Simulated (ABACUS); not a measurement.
**Cs: 7 runs along one coordinate**

System: Cs (Im-3m, 1 atom in the cell).
Method: Kohn-Sham DFT of a periodic cell, PBE, PseudoDojo NC SR 0.4.1 PBE standard, no spin polarisation (ABACUS 3.10.1).

The 7 runs differ only in the geometry, by an even scaling of the cell at fixed fractional positions. The structure derives from a Materials Project entry.

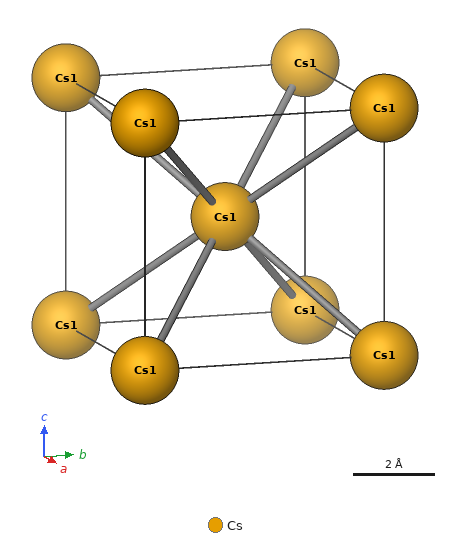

Figure 1. The structure of run 4 (ball-and-stick view of the cell 2 times as large as that of the calculation, set on its symmetry axes, seen slightly off an axis; atoms are numbered from 1 in the order of the input).

**Input of run 4**
```
INPUT_PARAMETERS
suffix              Cs
calculation         scf
basis_type          pw
pseudo_dir          ./
symmetry            1
dft_functional      pbe
ecutwfc             50
pseudo_rcut         10
nspin               1
nbands              9
ks_solver           dav
smearing_method     fd
smearing_sigma      0.00367493
scf_thr             1e-08
scf_nmax            100
mixing_type         broyden
mixing_beta         0.7
cal_force           1
cal_stress          1
kpar                4
```

**File STRU of run 4**
```
ATOMIC_SPECIES
Cs 132.9055 Cs.upf

LATTICE_CONSTANT
1.8897261246

LATTICE_VECTORS
-3.1284650614 3.1284650614 3.1284650614
3.1284650614 -3.1284650614 3.1284650614
3.1284650614 3.1284650614 -3.1284650614

ATOMIC_POSITIONS
Direct

Cs
0.0
1
0.0000000000 0.0000000000 0.0000000000 1 1 1
```

**File KPT of run 4**
```
K_POINTS
0
Gamma
6 6 6 0 0 0
```

Command:
```bash
OMP_NUM_THREADS=1 mpirun -np 4 abacus > log
```

Run 6 differs from it as follows:
```diff
--3.1284650614 3.1284650614 3.1284650614
-3.1284650614 -3.1284650614 3.1284650614
-3.1284650614 3.1284650614 -3.1284650614
+-3.1696337965 3.1696337965 3.1696337965
+3.1696337965 -3.1696337965 3.1696337965
+3.1696337965 3.1696337965 -3.1696337965
```

**Results, with one run withheld**

| run | volume per atom (Å³) | free energy per atom, from the lowest run given (meV) | pressure (GPa) |
| --- | --- | --- | --- |
| 1 | 115.128 | 0.26 | 0.04 |
| 2 | 117.578 | 0.00 | −0.01 |
| 3 | 120.027 | 0.35 | −0.04 |
| 4 | 122.477 | 1.25 | −0.08 |
| 5 | 124.926 | 2.65 | −0.11 |
| 6 | 127.376 | ? | ? |
| 7 | 129.825 | 6.81 | −0.17 |

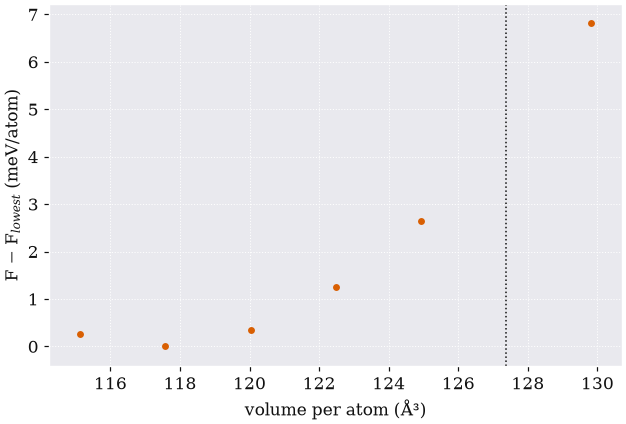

Figure 2. Free energy per atom of the runs given; the dotted line marks run 6.

Estimate the energy of run 6 from the others.

A cubic polynomial in V^(−2/3) (the Birch–Murnaghan form), fitted to the 6 runs given, misses them by under 0.01 meV per atom. With x = V^(−2/3) − 0.04076 Å⁻², it reads F = 0.83418 − 1749.8 x + 9.2513e+05 x² − 8.0424e+06 x³ (meV per atom). At run 6 it gives 4.52 meV per atom, and the run itself gives 4.52. The slope of the fit gives a pressure −dF/dV of −0.14 GPa there, and the run prints −0.14 GPa. The fit has its minimum at 117.360 Å³ per atom, where V d²F/dV² gives 1.91 GPa: the bulk modulus at this level, since symmetry fixes the shape and the positions.

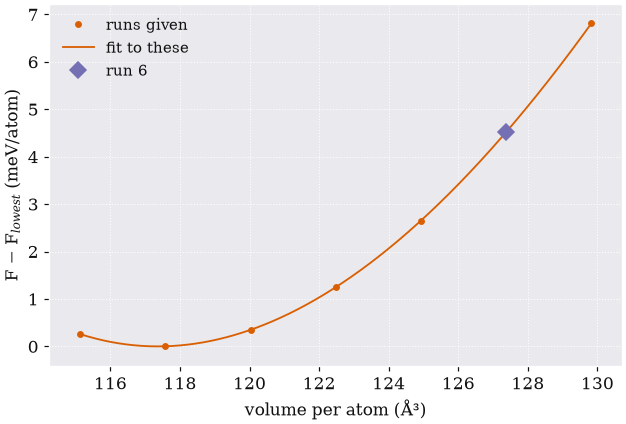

Figure 3. The fit and the withheld run.

**Some lines of the output (run 6)**
```
[...]
                          Volume (Bohr^3) = 859.575
                             Volume (A^3) = 127.376
 E_Fermi        0.1397940130         1.9019951233
 E_Fermi        0.1373001898         1.8680649178
 E_Fermi        0.1357775912         1.8473489017
 E_Fermi        0.1349898122         1.8366306172
 E_Fermi        0.1349807660         1.8365075383
 E_KS(sigma->0) -46.7518737483       -636.0918751530
 E_Fermi        0.1349879038         1.8366046524
 final etot is -636.1007898 eV
 EFERMI = 1.8366046524 eV
 TOTAL-PRESSURE: -1.392389 KBAR
 !FINAL_ETOT_IS -636.1007897958461399 eV
```

Wall time of the runs: PBE single point, 2.5 s on 4 MPI ranks of AMD EPYC 9R45 (Zen 5); PBE equation of state (6 runs), 3.7 to 4 s each on 4 MPI ranks of Intel Xeon Platinum 8488C (Sapphire Rapids). The times give a sense of scale, and aren't a controlled comparison. The hosts were shared, so the times are rough.
